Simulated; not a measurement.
## What a change does: single-point calculation on AlNi

System: AlNi (Cmmm, 2 atoms in the cell).
Method of run 1: DFT PBEsol, scalar-relativistic, plane waves, PAW, no spin polarisation.

The structure derives from a Materials Project entry. Text and figures count atoms from 1; the logs count them from 0 in places.

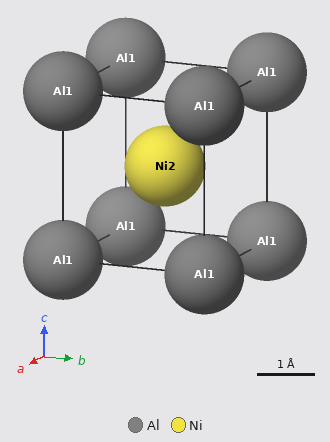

**Figure 1.** The input geometry (spheres-only view of the cell of the calculation, seen slightly off an axis; atoms are numbered from 1 in the order of the input). An atom can appear more than once, as a periodic image.

### Input file, run 1
```yaml
crystal:
  lattice:
    - [1.938694, -1.95319015, 0.0]
    - [1.938694, 1.95319015, 0.0]
    - [0.0, 0.0, 3.0994300413]
  atoms:
    - { symbol: Al, position: [0.0, 0.0, 0.0] }
    - { symbol: Ni, position: [0.5, 0.5, 0.5] }
basis:
  ecutwfc: 420
kpoints:
  mp_grid: { grid: [1, 1, 1] }
hamiltonian:
  xc: pbesol
scf:
  occupations: { method: gaussian, width: 0.1 }
output:
  forces: true
  stress: true
  eigenvalues: true
```

Command:
```bash
dft run input.yaml --threads 1 --pin off --max-ram 2560MiB --backend cpu --events-out ev --progress --plain --runs-dir out
```

Hardware: 1 thread of Intel Xeon @ 2.50GHz (Skylake/Cascade Lake), 192 GiB of memory available, shared host.

### Output, shortened to warnings, some set-up lines, iterations and results (run 1)
```
Basis set: ecut = 420 eV, 475 PW (Γ), exchange–correlation on 40×40×48 points (8 copies of the dense FFT grid, shifted against one another)
Symmetry: 8 space group operations
k-points: 1
Initial density: superposition of atomic densities (neutral atoms: chi_scale 0, normalization atom), corrected by the library's trained network
[...]
SCF iter   1: F=—  HF=-6331.302260 eV  |F-HF|=—  |Δ(HF+E_count)|=         —  Δρ=1.55e-1  dr2=4.42e0  ethr=1.77e-3  ⟨swp⟩=4.0  Hψ=66  notcnv=0
SCF iter   2: F=—  HF=-6330.431111 eV  |F-HF|=—  |Δ(HF+E_count)|=   8.71e-1  Δρ=5.84e-2  dr2=2.23e-1  ethr=1.77e-3  ⟨swp⟩=3.0  Hψ=41  notcnv=0
SCF iter   3: F=—  HF=-6330.328328 eV  |F-HF|=—  |Δ(HF+E_count)|=   1.03e-1  Δρ=2.10e-2  dr2=4.32e-2  ethr=1.06e-3  ⟨swp⟩=2.0  Hψ=33  notcnv=0
SCF iter   4: F=—  HF=-6330.317865 eV  |F-HF|=—  |Δ(HF+E_count)|=   1.05e-2  Δρ=7.45e-3  dr2=4.30e-3  ethr=2.06e-4  ⟨swp⟩=1.0  Hψ=23  notcnv=0
SCF iter   5: F=—  HF=-6330.316251 eV  |F-HF|=—  |Δ(HF+E_count)|=   1.61e-3  Δρ=1.63e-3  dr2=1.75e-4  ethr=2.05e-5  ⟨swp⟩=2.0  Hψ=22  notcnv=0
SCF iter   6: F=—  HF=-6330.316177 eV  |F-HF|=—  |Δ(HF+E_count)|=   7.37e-5  Δρ=2.00e-4  dr2=3.18e-6  ethr=8.35e-7  ⟨swp⟩=2.0  Hψ=22  notcnv=0
SCF iter   7: F=—  HF=-6330.316214 eV  |F-HF|=—  |Δ(HF+E_count)|=   3.76e-5  Δρ=1.33e-5  dr2=9.07e-9  ethr=4.76e-10  ⟨swp⟩=4.0  Hψ=63  notcnv=0
SCF iter   8: F=-6330.316214 eV  HF=-6330.316214 eV  |F-HF|=1.66e-10  |Δ(HF+E_count)|=   2.29e-9  Δρ=9.56e-7  dr2=1.83e-10  ethr=4.32e-11  ⟨swp⟩=3.0  Hψ=51  notcnv=0
SCF 1 converged in 8 iterations: F = -6330.316214 eV  dr2 = 1.83e-10
SCF converged after 8 iterations
Free energy (F): -6330.316214 eV
Harris-Foulkes:  -6330.316214 eV  (|F-HF|=1.66e-10)
Internal energy: -6330.259795 eV  (E = F + TS)
E sigma→0 (E₀):  -6330.288005 eV
Entropy (-TS):   -0.056419 eV (-28.209 meV/atom)
Fermi energy:    16.990037 eV
--- Per-component energies (eV) ---
  E_band       = -291.480530
  E_kinetic    = 320.953953
  E_local      = -4494.847191  (includes V_loc(G=0)·N_el)
  E_nonlocal   = 660.389839
  E_hartree    = 1958.909717
  E_xc         = -126.220349
  E_vxc        = -141.502182  (∫ρ·V_xc dr)
  E_paw        = -2063.942909  (= ΣΔE_a)
  E_vpaw       = -554.293760  (= ΣTr[D̂ρ^β])
  E_aug_tail   = 0.000521  (compensation charges beyond the density's cutoff)
  E_ewald      = -2585.719804
  E_core_change = 0.216428  (= ΣΔE_core)
  E_smearing   = -0.056419  (= −TS)
  E_closure    = 0.000000  (closes the sum)
  Σ components = -6330.316214   (vs F -6330.316214, Δ=0.00e0)
--- Forces (eV/Å), atoms counted from 1 ---
  atom   1  Al    -0.00000000    -0.00000000     0.00000000
  atom   2  Ni    -0.00000000     0.00000000     0.00000000
  max |Σ_I F_I| component: 1.65e-24 eV/Å
--- Stress (GPa, compression-positive) ---
      -62.538937       0.000000      -0.000000
        0.000000     -62.109172       0.000000
       -0.000000       0.000000     118.880716
  P = ⅓ Tr σ = -1.9225 GPa (-19.225 kbar)
```

Run 2 used a changed input.

### The two runs side by side

| quantity | run 1 | run 2 |
| --- | --- | --- |
| outcome | converged | converged |
| free energy per atom (eV) | −3165.1581 | −3165.4086 |
| energy per atom, smearing taken to zero (eV) | −3165.1440 | −3165.4058 |
| gap on the mesh (eV) | 0.00 | 0.00 |
| pressure (GPa) | −1.92 | 0.30 |
| largest force (eV/Å) | 0.000 | 0.000 |
| SCF iterations | 8 | 6 |
| irreducible k-points | 1 | 21 |
| plane waves at Γ | 475 | 475 |
| wall time (shared host) | 1 s | 1.4 s |

What was changed in the input?

The change (lines with − go, lines with + come):
```diff
-  mp_grid: { grid: [1, 1, 1] }
+  mp_grid: { grid: [4, 4, 4] }
```

The free energy of run 2 is 250.5 meV per atom lower, which measures how much it depends on this numerical setting. The pressure goes from −1.92 to 0.30 GPa. The SCF takes 6 iterations against 8. The irreducible k-points go from 1 to 21.

### Output, shortened to warnings, some set-up lines, iterations and results (run 2)
```
Basis set: ecut = 420 eV, 475 PW (Γ), exchange–correlation on 40×40×48 points (8 copies of the dense FFT grid, shifted against one another)
Symmetry: 8 space group operations
k-points: 21 of 64
Initial density: superposition of atomic densities (neutral atoms: chi_scale 0, normalization atom), corrected by the library's trained network
[...]
SCF iter   1: F=—  HF=-6330.821580 eV  |F-HF|=—  |Δ(HF+E_count)|=         —  Δρ=1.61e-2  dr2=3.12e-2  ethr=1.77e-3  ⟨swp⟩=4.6  Hψ=1426  notcnv=0
SCF iter   2: F=—  HF=-6330.817622 eV  |F-HF|=—  |Δ(HF+E_count)|=   3.96e-3  Δρ=5.15e-3  dr2=2.46e-3  ethr=1.48e-4  ⟨swp⟩=1.9  Hψ=515  notcnv=0  defer=2
SCF iter   3: F=—  HF=-6330.817202 eV  |F-HF|=—  |Δ(HF+E_count)|=   4.20e-4  Δρ=1.07e-3  dr2=9.30e-5  ethr=1.17e-5  ⟨swp⟩=1.2  Hψ=312  notcnv=0  defer=2
SCF iter   4: F=—  HF=-6330.817213 eV  |F-HF|=—  |Δ(HF+E_count)|=   1.11e-5  Δρ=1.07e-4  dr2=1.43e-6  ethr=4.43e-7  ⟨swp⟩=1.9  Hψ=383  notcnv=0  defer=2
SCF iter   5: F=-6330.817213 eV  HF=-6330.817213 eV  |F-HF|=2.72e-8  |Δ(HF+E_count)|=   1.00e-7  Δρ=1.80e-5  dr2=4.32e-8  ethr=6.83e-9  ⟨swp⟩=2.3  Hψ=469  notcnv=0  defer=2
SCF iter   6: F=-6330.817213 eV  HF=-6330.817213 eV  |F-HF|=9.63e-10  |Δ(HF+E_count)|=   2.19e-9  Δρ=3.59e-6  dr2=1.61e-9  ethr=2.06e-10  ⟨swp⟩=4.0  Hψ=1173  notcnv=0
SCF 1 converged in 6 iterations: F = -6330.817213 eV  dr2 = 1.61e-9
SCF converged after 6 iterations
Free energy (F): -6330.817213 eV
Harris-Foulkes:  -6330.817213 eV  (|F-HF|=9.63e-10)
Internal energy: -6330.806164 eV  (E = F + TS)
E sigma→0 (E₀):  -6330.811689 eV
Entropy (-TS):   -0.011049 eV (-5.524 meV/atom)
Fermi energy:    13.974403 eV
--- Per-component energies (eV) ---
  E_band       = -331.136289
  E_kinetic    = 312.217198
  E_local      = -4437.095609  (includes V_loc(G=0)·N_el)
  E_nonlocal   = 648.841334
  E_hartree    = 1909.528592
  E_xc         = -125.894716
  E_vxc        = -141.122680  (∫ρ·V_xc dr)
  E_paw        = -2052.900094  (= ΣΔE_a)
  E_vpaw       = -533.031226  (= ΣTr[D̂ρ^β])
  E_aug_tail   = 0.000507  (compensation charges beyond the density's cutoff)
  E_ewald      = -2585.719804
  E_core_change = 0.216428  (= ΣΔE_core)
  E_smearing   = -0.011049  (= −TS)
  E_closure    = -0.000000  (closes the sum)
  Σ components = -6330.817213   (vs F -6330.817213, Δ=0.00e0)
--- Forces (eV/Å), atoms counted from 1 ---
  atom   1  Al     0.00000000     0.00000000     0.00000000
  atom   2  Ni     0.00000000    -0.00000000     0.00000000
  max |Σ_I F_I| component: 3.74e-29 eV/Å
--- Stress (GPa, compression-positive) ---
        3.685649      -0.000000      -0.000000
       -0.000000       3.656340       0.000000
       -0.000000       0.000000      -6.447688
  P = ⅓ Tr σ = 0.2981 GPa (2.981 kbar)
```

For both runs: The run has no spin polarisation, so a magnetic state may lie lower. The k-point mesh may be coarse for a cell of this size, so the results may not be converged.
